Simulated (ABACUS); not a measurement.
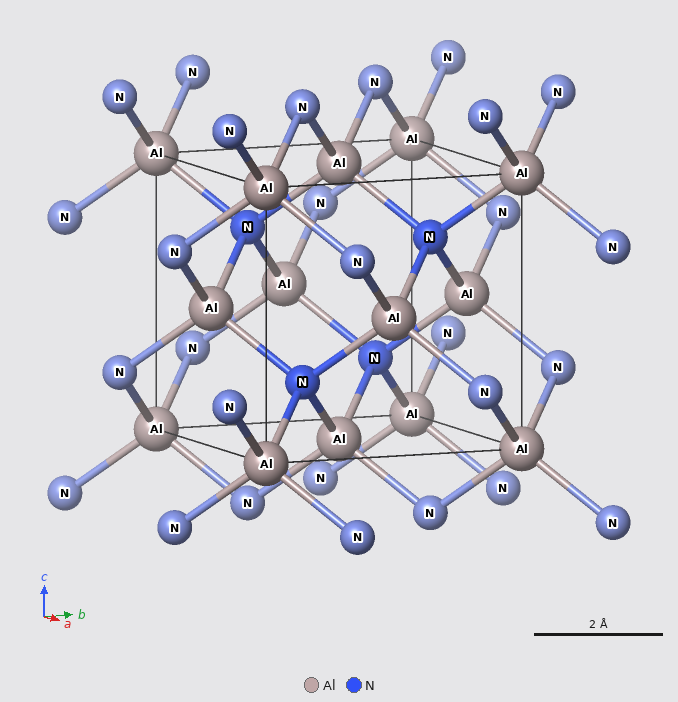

*The structure (ball-and-stick view of the cell 4 times as large as that of the calculation, set on its symmetry axes, seen slightly off an axis; neighbours outside the cell are drawn fainter).*

Near neighbours in the crystal (not all of them lie inside the picture): Al has 4 N at 1.89 Å; N has 4 Al at 1.89 Å.

## Electronic-structure run of AlN (part 1 of 2)

System: AlN (F-43m, 2 atoms in the cell).
Method: Kohn-Sham DFT of a periodic cell, PBEsol, PseudoDojo NC SR 0.4.1 PBEsol standard, no spin polarisation (ABACUS 3.10.1).

The structure derives from a Materials Project entry.

What the program printed:
```
ABACUS v3.10.1

               Atomic-orbital Based Ab-initio Computation at UStc

 ------------------------------------------------------------------------------------

 READING GENERAL INFORMATION
                           global_out_dir = OUT.AlN/
                           global_in_card = INPUT
                               pseudo_dir = ./
                              orbital_dir =
                                    DSIZE = 4
                                    GSIZE = 1

 READING UNITCELL INFORMATION
                                    ntype = 2
                  lattice constant (Bohr) = 1.88973
              lattice constant (Angstrom) = 1

 READING ATOM TYPE 1
                               atom label = Al
                      L=0, number of zeta = 1
                      L=1, number of zeta = 1
                      L=2, number of zeta = 1
             number of atom for this type = 1

 READING ATOM TYPE 2
                               atom label = N
                      L=0, number of zeta = 1
                      L=1, number of zeta = 1
                      L=2, number of zeta = 1
             number of atom for this type = 1

                        TOTAL ATOM NUMBER = 2
DIRECT COORDINATES
    atom                   x                   y                   z     mag                  vx                  vy                  vz
taud_Al1            0.0000000000        0.0000000000        0.0000000000  0.0000        0.0000000000        0.0000000000        0.0000000000
taud_N1            0.2500000000        0.2500000000        0.2500000000  0.0000        0.0000000000        0.0000000000        0.0000000000

                          Volume (Bohr^3) = 140.598
                             Volume (A^3) = 20.8345

 Lattice vectors: (Cartesian coordinate: in unit of a_0)
                   +0            +2.18399            +2.18399
             +2.18399                  +0            +2.18399
             +2.18399            +2.18399                  +0
 Reciprocal vectors: (Cartesian coordinate: in unit of 2 pi/a_0)
            -0.228938           +0.228938           +0.228938
            +0.228938           -0.228938           +0.228938
            +0.228938           +0.228938           -0.228938
 The esolver type has been set to : ksdft_pw

                PAO radial cut off (Bohr) = 10

 Read in pseudopotential file is Al.upf
                     pseudopotential type = NC
          exchange-correlation functional = PBESOL
                 nonlocal core correction = 1
                        valence electrons = 3
                                     lmax = 2
                           number of zeta = 2
                     number of projectors = 6
                           L of projector = 0
                           L of projector = 0
                           L of projector = 1
                           L of projector = 1
                           L of projector = 2
                           L of projector = 2
                PAO radial cut off (Bohr) = 10

 Read in pseudopotential file is N.upf
                     pseudopotential type = NC
          exchange-correlation functional = PBESOL
                 nonlocal core correction = 1
                        valence electrons = 5
                                     lmax = 1
                           number of zeta = 2
                     number of projectors = 4
                           L of projector = 0
                           L of projector = 0
                           L of projector = 1
                           L of projector = 1
     initial pseudo atomic orbital number = 8

 SETUP THE ELECTRONS NUMBER
            electron number of element Al = 3
      total electron number of element Al = 3
             electron number of element N = 5
       total electron number of element N = 5
            AUTOSET number of electrons:  = 8
                           occupied bands = 4
                                   NBANDS = 14
                                   NLOCAL = 18

 SETUP THE PLANE WAVE BASIS
 energy cutoff for charge/potential (unit:Ry) = 336
            fft grid for charge/potential = [ 36, 36, 36 ]
                        fft grid division = [ 1, 1, 1 ]
        big fft grid for charge/potential = [ 36, 36, 36 ]
                                     nbxx = 11664
                                     nrxx = 11664

 SETUP PLANE WAVES FOR CHARGE/POTENTIAL
                    number of plane waves = 14553
                         number of sticks = 793

 PARALLEL PW FOR CHARGE/POTENTIAL
     PROC   COLUMNS(POT)             PW
        1            199           3638
        2            199           3638
        3            196           3639
        4            199           3638
 --------------- sum -------------------
        4            793          14553
                            number of |g| = 193
                                  max |g| = 30.347
                                  min |g| = 0

----------- Double Check Mixing Parameters Begin ------------
mixing_type: broyden
mixing_beta: 0.7
mixing_gg0: 1
mixing_gg0_min: 0.1
mixing_ndim: 8
----------- Double Check Mixing Parameters End ------------

 LATTICE VECTORS: (CARTESIAN COORDINATE: IN UNIT OF A0)
                   +0            +2.18399            +2.18399
             +2.18399                  +0            +2.18399
             +2.18399            +2.18399                  +0
                       right hand lattice = 1
                                   NORM_A = 3.08863
                                   NORM_B = 3.08863
                                   NORM_C = 3.08863
                           ALPHA (DEGREE) = 60
                           BETA  (DEGREE) = 60
                           GAMMA (DEGREE) = 60

 The lattice vectors have been changed (STRU_SIMPLE.cif)

(for optimal symmetric configuration:)
                             BRAVAIS TYPE = 3
                     BRAVAIS LATTICE NAME = 03. Cubic F (face-centered)
                                    ibrav = 3
                                    IBRAV = 3
                                  BRAVAIS = FACE CENTERED CUBIC
                       LATTICE CONSTANT A = 4.36799
Original cell was already a primitive cell.
                        ROTATION MATRICES = 48
              PURE POINT GROUP OPERATIONS = 24
                   SPACE GROUP OPERATIONS = 24
                                       C2 = 3
                                       C3 = 8
                                       C4 = 0
                                       C6 = 0
                                       S1 = 6
                                       S3 = 0
                                       S4 = 6
                                       S6 = 0
                              POINT GROUP = T_d
                                       C2 = 3
                                       C3 = 8
                                       C4 = 0
                                       C6 = 0
                                       S1 = 6
                                       S3 = 0
                                       S4 = 6
                                       S6 = 0
               POINT GROUP IN SPACE GROUP = T_d

 SETUP K-POINTS
                                    nspin = 1
                   Input type of k points = Monkhorst-Pack(Gamma)
                                   nkstot = 512
                       right hand lattice = 1
(for reciprocal lattice: )
                             BRAVAIS TYPE = 2
                     BRAVAIS LATTICE NAME = 02. Cubic I (body-centered)
                                    ibrav = 2
                       right hand lattice = 1
(for k-lattice: )
                             BRAVAIS TYPE = 2
                     BRAVAIS LATTICE NAME = 02. Cubic I (body-centered)
                                    ibrav = 2
                       right hand lattice = 1
                        ROTATION MATRICES = 48
                               nkstot_ibz = 29
K-POINTS REDUCTION ACCORDING TO SYMMETRY
     IBZ    DIRECT_X    DIRECT_Y    DIRECT_Z  WEIGHT  ibz2bz
       1  0.00000000  0.00000000  0.00000000  0.0020       0
       2  0.12500000  0.12500000  0.12500000  0.0156       1
       3  0.25000000  0.25000000  0.25000000  0.0156       2
       4  0.37500000  0.37500000  0.37500000  0.0156       3
       5  0.50000000  0.50000000  0.50000000  0.0078       4
       6  0.12500000  0.12500000  0.00000000  0.0117       9
       7  0.25000000  0.25000000  0.12500000  0.0469      10
       8  0.37500000  0.37500000  0.25000000  0.0469      11
       9  0.50000000  0.50000000  0.37500000  0.0469      12
      10  0.50000000  0.37500000  0.37500000  0.0469      13
      11  0.37500000  0.25000000  0.25000000  0.0469      14
      12  0.12500000  0.12500000  0.25000000  0.0234      15
      13  0.25000000  0.25000000  0.00000000  0.0117      18
      14  0.37500000  0.37500000  0.12500000  0.0469      19
      15  0.50000000  0.50000000  0.25000000  0.0469      20
      16 -0.37500000  0.37500000  0.37500000  0.0469      21
      17  0.50000000  0.25000000  0.25000000  0.0234      22
      18  0.37500000  0.37500000  0.00000000  0.0117      27
      19  0.50000000  0.50000000  0.12500000  0.0469      28
      20 -0.25000000  0.37500000  0.37500000  0.0234      29
      21  0.50000000  0.50000000  0.00000000  0.0059      36
      22  0.37500000  0.25000000  0.12500000  0.0469      83
      23  0.50000000  0.37500000  0.25000000  0.0938      84
      24  0.50000000  0.37500000 -0.37500000  0.0469      85
      25  0.50000000  0.37500000  0.12500000  0.0469      92
      26  0.50000000  0.37500000 -0.25000000  0.0938      93
      27 -0.37500000  0.37500000  0.25000000  0.0469      94
      28 -0.12500000  0.50000000  0.37500000  0.0234     101
      29  0.50000000  0.25000000 -0.25000000  0.0117     166

                               nkstot now = 29
[... K-POINTS DIRECT COORDINATES: 29 rows ...]

           k-point number in this process = 29
       minimum distributed K point number = 29
[... stars of the k points ...]

[... K-POINTS CARTESIAN COORDINATES: 29 rows ...]

[... K-POINTS DIRECT COORDINATES: 29 rows ...]

 SETUP PLANE WAVES FOR WAVE FUNCTIONS
     energy cutoff for wavefunc (unit:Ry) = 84
              fft grid for wave functions = [ 36, 36, 36 ]
                    number of plane waves = 2565
                         number of sticks = 253

 PARALLEL PW FOR WAVE FUNCTIONS
     PROC   COLUMNS(POT)             PW
        1             63            641
        2             63            641
        3             63            642
        4             64            641
 --------------- sum -------------------
        4            253           2565

 SETUP NONLOCAL PSEUDOPOTENTIALS IN PLANE WAVE BASIS
 Al non-local projectors:
 projector 1 L=0
 projector 2 L=0
 projector 3 L=1
 projector 4 L=1
 projector 5 L=2
 projector 6 L=2
 N non-local projectors:
 projector 1 L=0
 projector 2 L=0
 projector 3 L=1
 projector 4 L=1
      TOTAL NUMBER OF NONLOCAL PROJECTORS = 26

 Init Non-Local PseudoPotential table :
 Init Non-Local-Pseudopotential done.

                                     npwx = 462

 Make real space PAO into reciprocal space.
       max mesh points in Pseudopotential = 1001
     dq(describe PAO in reciprocal space) = 0.01
                                    max q = 1104

 number of pseudo atomic orbitals for Al is 2
WARNING: norm of atomic wavefunction # 1 of atomic type Al is 0.99999, renormalized
WARNING: norm of atomic wavefunction # 2 of atomic type Al is 0.998852, renormalized

 number of pseudo atomic orbitals for N is 2
WARNING: norm of atomic wavefunction # 2 of atomic type N is 0.999999, renormalized

 -------------------------------------------
 SELF-CONSISTENT
 -------------------------------------------
                                 init_chg = atomic

 PW ALGORITHM --------------- ION=   1  ELEC=   1--------------------------------

 Density error is 0.564652619593
                          Error Threshold = 0.01
----------------------------------------------------------
     Energy           Rydberg                 eV
----------------------------------------------------------
 E_KohnSham     -25.3183692134       -344.4740853695
 E_Harris       -23.0003615518       -312.9359731651
 E_Fermi        0.5195821997         7.0692784958
----------------------------------------------------------

 PW ALGORITHM --------------- ION=   1  ELEC=   2--------------------------------

 Density error is 0.237753142574
                          Error Threshold = 0.00705815774491
----------------------------------------------------------
     Energy           Rydberg                 eV
----------------------------------------------------------
 E_KohnSham     -25.4810293091       -346.6871895089
 E_Harris       -27.2061760586       -370.1590151877
 E_Fermi        0.6764297309         9.2032986371
----------------------------------------------------------

 PW ALGORITHM --------------- ION=   1  ELEC=   3--------------------------------

 Density error is 0.0023980592936
                          Error Threshold = 0.00297191428218
----------------------------------------------------------
     Energy           Rydberg                 eV
----------------------------------------------------------
 E_KohnSham     -25.5261992860       -347.3017585732
 E_Harris       -25.4644732734       -346.4619330875
 E_Fermi        0.6243300829         8.4944465609
----------------------------------------------------------
```
